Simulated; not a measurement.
# VCo3: a trial structure relaxed, part 2 of 3

Where does VCo3 go from the start given, structure listed in a database for this formula (P6_3/mmc, No. 194)?

DFT PBE, scalar-relativistic, plane waves, PAW.

## (3) Coarse relaxation

input.yaml

```yaml
crystal:
  lattice:
    - [4.9402370458, 0.0, 0.0]
    - [-2.4701185229, 4.2783707824, 0.0]
    - [0.0, 0.0, 3.97818733]
  atoms:
    - { symbol: V, position: [0.33333333, 0.66666667, 0.25] }
    - { symbol: V, position: [0.66666667, 0.33333333, 0.75] }
    - { symbol: Co, position: [0.83702046, 0.16297954, 0.25] }
    - { symbol: Co, position: [0.83702046, 0.67404092, 0.25] }
    - { symbol: Co, position: [0.32595908, 0.16297954, 0.25] }
    - { symbol: Co, position: [0.16297954, 0.83702046, 0.75] }
    - { symbol: Co, position: [0.16297954, 0.32595908, 0.75] }
    - { symbol: Co, position: [0.67404092, 0.83702046, 0.75] }
basis:
  ecutwfc: 420
kpoints:
  mp_grid: { grid: [6, 6, 4] }
hamiltonian:
  xc: pbe
scf:
  occupations: { method: gaussian, width: 0.1 }
  lower_state_search: "off"
output:
  forces: true
  stress: true
  eigenvalues: true
relax:
  adjacent_minimum: "off"
  f_tol: 0.04
  max_steps: 70
  cell: { stress_tol: 0.4 }
```

Started as:

```console
$ dft run input.yaml --threads 1 --pin off --max-ram 2560MiB --backend cpu --events-out ev --progress --plain --runs-dir out
```

What it wrote:

```text
Warning: RAYON_NUM_THREADS=1 ignored (pool sized by the plan → 1); use --threads N
Engine: dft, x86_64-unknown-linux-gnu
Pseudopotentials: kind: paw
Pseudopotential: V, paw, valence charge 13, recommended cutoff 420 eV (normal), V.paw
Pseudopotential: Co, paw, valence charge 17, recommended cutoff 420 eV (normal), Co.paw
Functional definition: PBE
  parameter kappa = 0.804
  parameter beta = 0.06672455060314922
  exchange = pbe_x(kappa = kappa, mu = beta*pi^2/3)
  correlation = pbe_c(beta = beta)
Crystal: 8 atoms, lattice volume = 84.084 Å³
Basis set: ecut = 420 eV, 1675 PW (Γ), exchange–correlation on 72×72×54 points (8 copies of the dense FFT grid, shifted against one another)
Bands: 77, of which v1, the nominal top of the filled ones, is band 64 counted from 1 (63 counted from 0)
Symmetry: 24 space group operations
Space group: P63/mmc (ITA 194), of the structure as read, at distance tolerance 4.4e-5 Å
k-points: 21 of 144
Non-local potential: V, projectors of the file, l = 0: 3, l = 1: 2, l = 2: 3, l = 3: 1
Non-local potential: Co, projectors of the file, l = 0: 3, l = 1: 2, l = 2: 3, l = 3: 1
PAW form: soft (Blöchl's): semilocal exchange-correlation on the pseudo side does not see the compensation charge
PAW one-centre angular grid: V, 590 points (default); XC on 64 Gauss nodes
PAW one-centre angular grid: Co, 590 points (default); XC on 64 Gauss nodes
Initial density: superposition of atomic densities (neutral atoms: chi_scale 0, normalization atom), corrected by the library's trained network
Initial wavefunctions: pseudopotential atomic-orbital guess
Functional: x = pbe(κ = 0.804, μ = 0.2195149727645171), c = pbe(β = 0.06672455060314922)
SCF iter   1: F=—  HF=-36583.088918 eV  |F-HF|=—  |Δ(HF+E_count)|=         —  Δρ=2.21e-2  dr2=4.31e-1  ethr=1.77e-3  ⟨swp⟩=3.4  Hψ=4507  notcnv=0
preconditioner: auto → Kerker (q_TF=auto, 2.926 Å⁻¹)  [metal: Δε(μ)=0.008 eV  Ē_g=3.950 eV  σ=0.100 eV  W_gap=0.04  n_scr=26 (ndim 8)  ℏωp=32.4 eV  f_vac=0.000  D(μ)=5.86/eV (n_scr^D=70)]
SCF iter   2: F=—  HF=-36583.074161 eV  |F-HF|=—  |Δ(HF+E_count)|=   1.48e-2  Δρ=1.09e-2  dr2=1.20e-1  ethr=3.37e-4  ⟨swp⟩=1.1  Hψ=1872  notcnv=0
SCF iter   3: F=—  HF=-36583.067948 eV  |F-HF|=—  |Δ(HF+E_count)|=   6.21e-3  Δρ=1.91e-3  dr2=3.47e-3  ethr=9.35e-5  ⟨swp⟩=1.9  Hψ=1635  notcnv=0
SCF iter   4: F=—  HF=-36583.067739 eV  |F-HF|=—  |Δ(HF+E_count)|=   2.09e-4  Δρ=5.45e-4  dr2=1.12e-4  ethr=2.71e-6  ⟨swp⟩=2.1  Hψ=2017  notcnv=0
SCF iter   5: F=—  HF=-36583.067758 eV  |F-HF|=—  |Δ(HF+E_count)|=   1.87e-5  Δρ=2.45e-4  dr2=1.98e-5  ethr=8.73e-8  ⟨swp⟩=2.0  Hψ=2890  notcnv=0
SCF iter   6: F=—  HF=-36583.067736 eV  |F-HF|=—  |Δ(HF+E_count)|=   2.21e-5  Δρ=3.85e-5  dr2=5.45e-7  ethr=1.54e-8  ⟨swp⟩=2.0  Hψ=2352  notcnv=0  defer=7
SCF iter   7: F=—  HF=-36583.067736 eV  |F-HF|=—  |Δ(HF+E_count)|=   4.55e-7  Δρ=2.86e-5  dr2=6.81e-7  ethr=7.81e-11  ⟨swp⟩=8.1  Hψ=6765  notcnv=0
SCF iter   8: F=-36583.067736 eV  HF=-36583.067736 eV  |F-HF|=6.23e-9  |Δ(HF+E_count)|=   4.15e-8  Δρ=4.60e-6  dr2=1.25e-8  ethr=7.81e-11  ⟨swp⟩=3.0  Hψ=5758  notcnv=0
SCF 1 converged in 8 iterations: F = -36583.067736 eV  dr2 = 1.25e-8
relax step   1: F+E_penalty+E_count = -36583.06773625 eV  Δ(F+E_penalty+E_count) = +0.000e0 eV  max|allowed force component| = 1.465e-1 eV/Å  Δτ_max = 0.0000 Å  P = +8.089 GPa  Ω = 84.084 Å³  (8 SCF iters, dr2 threshold 1.00e-7 eV, accepted)
Crystal: 8 atoms, lattice volume = 85.595 Å³
Initial density: handed on by an earlier stage of this run
Initial wavefunctions: those handed on with the density
iter 1 solved again at ethr=2.14e-5 eV; its pass at ethr=3.10e-3 eV (dr2=2.74e-2 eV) is discarded
SCF iter   1: F=—  HF=-36583.122209 eV  |F-HF|=—  |Δ(HF+E_count)|=         —  Δρ=6.42e-3  dr2=2.82e-2  ethr=2.14e-5  ⟨swp⟩=1.0  Hψ=6232  notcnv=0
preconditioner: auto → Kerker (q_TF=auto, 2.918 Å⁻¹)  [metal: Δε(μ)=0.036 eV  Ē_g=3.899 eV  σ=0.100 eV  W_gap=0.20  n_scr=26 (ndim 8)  ℏωp=32.1 eV  f_vac=0.000  D(μ)=5.98/eV (n_scr^D=70)]
SCF iter   2: F=—  HF=-36583.119866 eV  |F-HF|=—  |Δ(HF+E_count)|=   2.34e-3  Δρ=1.69e-3  dr2=2.64e-3  ethr=2.14e-5  ⟨swp⟩=1.2  Hψ=1624  notcnv=0
SCF iter   3: F=—  HF=-36583.119711 eV  |F-HF|=—  |Δ(HF+E_count)|=   1.56e-4  Δρ=5.20e-4  dr2=2.39e-4  ethr=2.06e-6  ⟨swp⟩=1.1  Hψ=1619  notcnv=0
SCF iter   4: F=—  HF=-36583.119756 eV  |F-HF|=—  |Δ(HF+E_count)|=   4.58e-5  Δρ=2.78e-4  dr2=2.59e-5  ethr=1.87e-7  ⟨swp⟩=2.0  Hψ=2207  notcnv=0
iter 5 did not close the SCF: its close was put off for the readings that it lacked (scf_convergence_deferred on its scf_iter line)
SCF iter   5: F=-36583.119759 eV  HF=-36583.119759 eV  |F-HF|=9.14e-8  |Δ(HF+E_count)|=   2.65e-6  Δρ=1.86e-5  dr2=1.33e-7  ethr=2.02e-8  ⟨swp⟩=2.7  Hψ=2851  notcnv=0
SCF iter   6: F=-36583.119759 eV  HF=-36583.119759 eV  |F-HF|=2.42e-8  |Δ(HF+E_count)|=   5.80e-9  Δρ=8.35e-6  dr2=4.39e-8  ethr=1.04e-10  ⟨swp⟩=2.0  Hψ=4711  notcnv=0
SCF 2 converged in 6 iterations: F = -36583.119759 eV  dr2 = 4.39e-8
relax step   2: F+E_penalty+E_count = -36583.11975888 eV  Δ(F+E_penalty+E_count) = -5.202e-2 eV  max|allowed force component| = 1.016e-1 eV/Å  Δτ_max = 0.0010 Å  P = +3.153 GPa  Ω = 85.595 Å³  energy of the carried Pulay correction = -1.426e-3 eV  (6 SCF iters, dr2 threshold 8.00e-7 eV, accepted)
Crystal: 8 atoms, lattice volume = 86.583 Å³
Basis set: ecut = 420 eV, 1687 PW (Γ), exchange–correlation on 72×72×54 points (8 copies of the dense FFT grid, shifted against one another)
iter 1 solved again at ethr=5.74e-6 eV; its pass at ethr=3.10e-3 eV (dr2=7.34e-3 eV) is discarded
SCF iter   1: F=—  HF=-36583.131090 eV  |F-HF|=—  |Δ(HF+E_count)|=         —  Δρ=3.59e-3  dr2=7.68e-3  ethr=5.74e-6  ⟨swp⟩=1.0  Hψ=6091  notcnv=0
preconditioner: auto → Kerker (q_TF=auto, 2.912 Å⁻¹)  [metal: Δε(μ)=0.030 eV  Ē_g=3.842 eV  σ=0.100 eV  W_gap=0.17  n_scr=32 (ndim 8)  ℏωp=31.9 eV  f_vac=0.000  D(μ)=5.99/eV (n_scr^D=70)]
SCF iter   2: F=—  HF=-36583.130160 eV  |F-HF|=—  |Δ(HF+E_count)|=   9.30e-4  Δρ=8.40e-4  dr2=5.25e-4  ethr=5.74e-6  ⟨swp⟩=2.0  Hψ=2000  notcnv=0
SCF iter   3: F=—  HF=-36583.130064 eV  |F-HF|=—  |Δ(HF+E_count)|=   9.55e-5  Δρ=3.16e-4  dr2=8.85e-5  ethr=4.10e-7  ⟨swp⟩=2.0  Hψ=2078  notcnv=0
SCF iter   4: F=—  HF=-36583.130070 eV  |F-HF|=—  |Δ(HF+E_count)|=   5.43e-6  Δρ=2.04e-4  dr2=3.51e-5  ethr=6.92e-8  ⟨swp⟩=2.0  Hψ=2275  notcnv=0
SCF iter   5: F=—  HF=-36583.130066 eV  |F-HF|=—  |Δ(HF+E_count)|=   3.59e-6  Δρ=2.67e-5  dr2=1.63e-6  ethr=2.74e-8  ⟨swp⟩=1.8  Hψ=1905  notcnv=0
SCF iter   6: F=-36583.130066 eV  HF=-36583.130066 eV  |F-HF|=6.83e-8  |Δ(HF+E_count)|=   3.16e-7  Δρ=1.13e-5  dr2=7.23e-8  ethr=6.25e-10  ⟨swp⟩=4.6  Hψ=5324  notcnv=0
SCF 3 converged in 6 iterations: F = -36583.130066 eV  dr2 = 7.23e-8
relax step   3: F+E_penalty+E_count = -36583.13006590 eV  Δ(F+E_penalty+E_count) = -1.031e-2 eV  max|allowed force component| = 2.515e-2 eV/Å  Δτ_max = 0.0031 Å  P = +0.137 GPa  Ω = 86.583 Å³  energy of the carried Pulay correction = -2.345e-3 eV  (6 SCF iters, dr2 threshold 8.00e-7 eV, accepted)
Initial wavefunctions: pseudopotential atomic-orbital guess (no wavefunctions were taken with the density)
iter 1 solved again at ethr=3.06e-8 eV; its pass at ethr=3.10e-3 eV (dr2=3.92e-5 eV) is discarded
SCF iter   1: F=—  HF=-36583.131701 eV  |F-HF|=—  |Δ(HF+E_count)|=         —  Δρ=8.43e-4  dr2=1.63e-5  ethr=3.06e-8  ⟨swp⟩=4.0  Hψ=9668  notcnv=0
preconditioner: auto → Kerker (q_TF=auto, 2.912 Å⁻¹)  [metal: Δε(μ)=0.030 eV  Ē_g=3.845 eV  σ=0.100 eV  W_gap=0.17  n_scr=32 (ndim 8)  ℏωp=31.9 eV  f_vac=0.000  D(μ)=6.02/eV (n_scr^D=70)]
SCF iter   2: F=—  HF=-36583.132491 eV  |F-HF|=—  |Δ(HF+E_count)|=   7.90e-4  Δρ=4.47e-4  dr2=1.08e-5  ethr=1.28e-8  ⟨swp⟩=2.0  Hψ=2277  notcnv=0
SCF iter   3: F=—  HF=-36583.132760 eV  |F-HF|=—  |Δ(HF+E_count)|=   2.69e-4  Δρ=6.23e-5  dr2=1.47e-6  ethr=8.44e-9  ⟨swp⟩=2.4  Hψ=2597  notcnv=0
SCF iter   4: F=—  HF=-36583.132760 eV  |F-HF|=—  |Δ(HF+E_count)|=   1.50e-7  Δρ=8.28e-6  dr2=1.27e-8  ethr=1.15e-9  ⟨swp⟩=2.0  Hψ=2235  notcnv=0
SCF iter   5: F=—  HF=-36583.132760 eV  |F-HF|=—  |Δ(HF+E_count)|=   3.73e-8  Δρ=8.18e-6  dr2=2.90e-8  ethr=9.91e-12  ⟨swp⟩=2.0  Hψ=2977  notcnv=0
SCF iter   6: F=-36583.132760 eV  HF=-36583.132760 eV  |F-HF|=1.10e-9  |Δ(HF+E_count)|=   4.34e-8  Δρ=1.44e-6  dr2=1.34e-9  ethr=4.00e-12  ⟨swp⟩=2.1  Hψ=5094  notcnv=0
SCF 4 converged in 6 iterations: F = -36583.132760 eV  dr2 = 1.34e-9
relax step   4: F+E_penalty+E_count = -36583.13276016 eV  Δ(F+E_penalty+E_count) = -2.694e-3 eV  max|allowed force component| = 2.508e-2 eV/Å  Δτ_max = 0.0000 Å  P = +0.203 GPa  Ω = 86.583 Å³  stress off target by 2.43e-1 GPa  SCF on the basis re-selected at this cell (its energy is not comparable with the rows above)  (6 SCF iters)
basis re-selected at this cell: Δ(F+E_penalty+E_count) = -2.694e-3 eV, ΔP = +0.066 GPa vs the last step (what re-selecting the basis moved, of the pressure what is left beyond the Pulay correction that the steps carried, after the strain that the cell walked since its last selection, with what the two solves' SCF thresholds leave and, on support functions, any second-order correction that the steps lacked; it is no measure of the basis error at this ecutwfc). This SCF's stress stands 2.43e-1 GPa from its target on what of the cell is left free (relax.cell.stress_tol is 4.00e-1 GPa) and its largest allowed force component is 2.51e-2 eV/Å (relax.f_tol is 4.00e-2 eV/Å): within both
SCF converged after 6 iterations
Free energy (F): -36583.132760 eV
Harris-Foulkes:  -36583.132760 eV  (|F-HF|=1.10e-9)
Internal energy: -36583.102680 eV  (E = F + TS)
E sigma→0 (E₀):  -36583.117720 eV
Entropy (-TS):   -0.030080 eV (-3.760 meV/atom)
Fermi energy:    19.304440 eV
--- Per-component energies (eV) ---
  E_band       = -1621.231834
  E_kinetic    = 3415.120608
  E_local      = -18735.298041  (includes V_loc(G=0)·N_el)
  E_nonlocal   = 2615.983795
  E_hartree    = 7986.995954
  E_xc         = -1222.671948
  E_vxc        = -1572.376432  (∫ρ·V_xc dr)
  E_paw        = -11309.285436  (= ΣΔE_a)
  E_vpaw       = -3318.649873  (= ΣTr[D̂ρ^β])
  E_aug_tail   = 0.001002  (compensation charges beyond the density's cutoff)
  E_ewald      = -19333.948614
  E_smearing   = -0.030080  (= −TS)
  E_closure    = -0.000000  (closes the sum)
  Σ components = -36583.132760   (vs F -36583.132760, Δ=0.00e0)
--- Forces (eV/Å), atoms counted from 1 ---
  atom   1  V      0.00000000    -0.00000000    -0.00000000
  atom   2  V     -0.00000000     0.00000000     0.00000000
  atom   3  Co    -0.02172070     0.01254045     0.00000000
  atom   4  Co    -0.00000000    -0.02508090     0.00000000
  atom   5  Co     0.02172070     0.01254045    -0.00000000
  atom   6  Co     0.02172070    -0.01254045    -0.00000000
  atom   7  Co    -0.00000000     0.02508090    -0.00000000
  atom   8  Co    -0.02172070    -0.01254045     0.00000000
  max |Σ_I F_I| component: 2.08e-17 eV/Å
--- Stress (GPa, compression-positive) ---
        0.243070       0.000000      -0.000000
        0.000000       0.243070       0.000000
       -0.000000       0.000000       0.123764
  P = ⅓ Tr σ = 0.2033 GPa (2.033 kbar)
--- Band table (eV; the first three rows and the last of 21) ---
  k-point 0: bands = ["-75.5943", "-75.5555", "-75.5555", "-75.5503", "-75.5340", "-75.5340", "-44.9051", "-44.8996", "-38.9940", "-38.9667", "-38.9359", "-38.9225", "-38.9225", "-38.9023", "-38.9023", "-38.8743", "-38.8743", "-38.8432", "-38.7562", "-38.7500", "-38.7500", "-38.7407", "-38.7407", "-38.7386", "-38.7386", "-38.7103", "-18.7853", "-18.7853", "-18.7609", "-18.7609", "-18.7181", "-18.6944", "10.7457", "14.6969", "15.0390", "15.0390", "15.1581", "15.1581", "15.2877", "15.5303", "15.5303", "15.5693", "15.5960", "17.3737", "17.3880", "17.5387", "17.5387", "17.5567", "17.5567", "17.7671", "17.7671", "17.9068", "18.1629", "18.1634", "18.1634", "18.1905", "18.1905", "18.2194", "18.2194", "18.6400", "18.6400", "18.8601", "19.6605", "19.7407", "19.8202", "19.8244", "20.7183", "20.7183", "20.7564", "20.7564", "20.8082", "20.8082", "21.2238", "21.2238", "22.3639", "22.3639", "22.9003"]
  k-point 1: bands = ["-75.5879", "-75.5568", "-75.5524", "-75.5524", "-75.5371", "-75.5371", "-44.9045", "-44.9007", "-38.9922", "-38.9728", "-38.9532", "-38.9532", "-38.9250", "-38.9250", "-38.9005", "-38.8305", "-38.8213", "-38.8213", "-38.7690", "-38.7533", "-38.7533", "-38.7416", "-38.7416", "-38.7410", "-38.7340", "-38.7340", "-18.7810", "-18.7810", "-18.7637", "-18.7637", "-18.7180", "-18.7014", "11.3907", "14.4221", "14.6407", "14.6407", "15.1211", "15.2097", "15.2097", "15.3980", "16.3542", "16.3542", "16.3748", "16.3748", "16.4005", "16.4961", "17.6802", "17.7129", "17.7129", "17.7287", "17.9865", "17.9865", "18.1532", "18.1532", "18.1560", "18.1560", "18.1839", "18.9115", "18.9115", "19.1543", "19.3625", "19.4362", "19.4362", "19.6404", "19.7042", "19.8034", "20.6333", "20.6333", "20.6972", "20.6972", "20.8586", "20.8586", "20.8967", "20.8967", "21.7466", "21.7466", "22.1642"]
  k-point 2: bands = ["-75.5724", "-75.5724", "-75.5447", "-75.5447", "-75.5447", "-75.5447", "-44.9029", "-44.9029", "-38.9845", "-38.9845", "-38.9566", "-38.9566", "-38.9566", "-38.9566", "-38.8184", "-38.8184", "-38.7998", "-38.7998", "-38.7666", "-38.7666", "-38.7666", "-38.7666", "-38.7411", "-38.7411", "-38.7411", "-38.7411", "-18.7715", "-18.7715", "-18.7715", "-18.7715", "-18.7131", "-18.7131", "13.0460", "13.0460", "14.7913", "14.7913", "14.7913", "14.7913", "15.1804", "15.1804", "16.4059", "16.4059", "16.4059", "16.4059", "16.4532", "16.4532", "17.4597", "17.4597", "17.7650", "17.7650", "17.7650", "17.7650", "18.4551", "18.4551", "18.8246", "18.8246", "18.8246", "18.8246", "19.2420", "19.2420", "19.2420", "19.2420", "19.7522", "19.7522", "20.2355", "20.2355", "20.2355", "20.2355", "20.2803", "20.2803", "20.9919", "20.9919", "20.9919", "20.9919", "21.9651", "21.9651", "22.2386"]
  k-point 20: bands = ["-75.5619", "-75.5619", "-75.5552", "-75.5552", "-75.5447", "-75.5447", "-44.9045", "-44.9045", "-38.9370", "-38.9370", "-38.9328", "-38.9328", "-38.9216", "-38.9216", "-38.8341", "-38.8341", "-38.8267", "-38.8267", "-38.7926", "-38.7926", "-38.7802", "-38.7802", "-38.7521", "-38.7521", "-38.7517", "-38.7517", "-18.7816", "-18.7816", "-18.7778", "-18.7778", "-18.7091", "-18.7091", "14.6312", "14.6312", "14.8991", "14.8991", "15.1749", "15.1749", "16.3160", "16.3160", "16.3696", "16.3696", "16.7192", "16.7192", "16.7746", "16.7746", "16.8485", "16.8485", "17.2412", "17.2412", "17.2687", "17.2687", "17.4807", "17.4807", "17.5916", "17.5916", "18.4028", "18.4028", "18.5989", "18.5989", "18.6751", "18.6751", "18.8677", "18.8677", "19.5531", "19.5531", "20.1804", "20.1804", "20.3207", "20.3207", "20.6738", "20.6738", "21.0122", "21.0122", "21.4640", "21.4640", "21.6844"]
--- Relaxed structure (3 steps of the walk, 3 accepted, 1 SCFs on fresh bases) ---
  F+E_penalty+E_count = -36583.13276016 eV   max|allowed force component| = 2.508e-2 eV/Å   (the final SCF, on the basis selected at the relaxed cell)
  cell:  # Å, volume = 86.5831 Å³
    - [4.989244146838544, 2.316575815243666e-33, -1.7840278849735176e-18]
    - [-2.494622073419272, 4.320812176844996, 8.920139424867607e-19]
    - [-1.436610644905258e-18, 1.7488607717088e-33, 4.016362782306906]
  atoms:
    - { symbol: V, position: [0.3333333333333333, 0.6666666666666666, 0.25] }
    - { symbol: V, position: [0.6666666666666666, 0.3333333333333333, 0.7500000000000001] }
    - { symbol: Co, position: [0.836533803609224, 0.1634661963907758, 0.25] }
    - { symbol: Co, position: [0.836533803609224, 0.6730676072184483, 0.25] }
    - { symbol: Co, position: [0.3269323927815516, 0.1634661963907758, 0.25] }
    - { symbol: Co, position: [0.16346619639077592, 0.8365338036092242, 0.7500000000000001] }
    - { symbol: Co, position: [0.1634661963907758, 0.3269323927815516, 0.7500000000000001] }
    - { symbol: Co, position: [0.6730676072184485, 0.8365338036092242, 0.7500000000000001] }
```

Wall time 30 s (1 thread of Intel Xeon Platinum 8488C (Sapphire Rapids), shared host); peak memory 0.49 GiB.

Relaxation path:

```csv
step,E - E(step 1) (eV/cell),largest force component (eV/Å),pressure (GPa),volume (Å³)
1,0.0000,0.1465,8.09,84.08
2,-0.0520,0.1016,3.15,85.60
3,-0.0623,0.0252,0.14,86.58
4,-0.0650,0.0251,0.20,86.58
```

Step 1 is the start. Step 4 repeats the geometry before it on a plane-wave basis chosen anew for that cell, so its energy need not be comparable with the rows above.

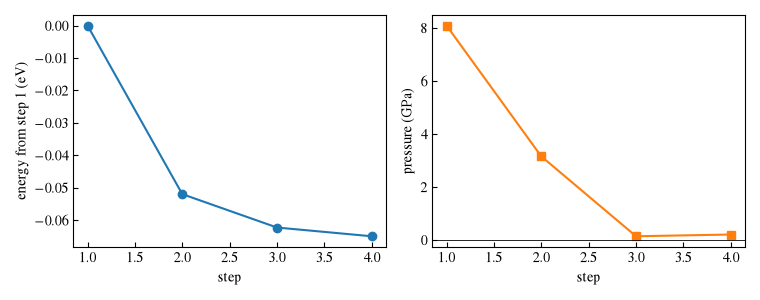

Energy and pressure along the relaxation.

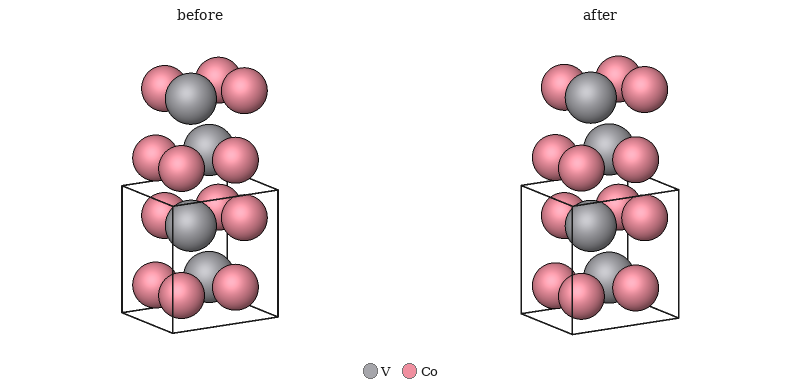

Before and after, at one scale. The change is too small to see at this scale.

|  | before | after | change |
| --- | --- | --- | --- |
| a (Å) | 4.940 | 4.989 | +1.0 % |
| b (Å) | 4.940 | 4.989 | +1.0 % |
| c (Å) | 3.978 | 4.016 | +1.0 % |
| volume (Å³/atom) | 10.51 | 10.82 | +3.0 % |
| shortest distance (Å) | 2.415 | 2.447 | +1.3 % |
| space group (0.01 Å) | P6_3/mmc | P6_3/mmc | same |

Forces and stress were held to the start's 24 operations: a distortion of lower symmetry was not tested.

[end of part 2 of 3]
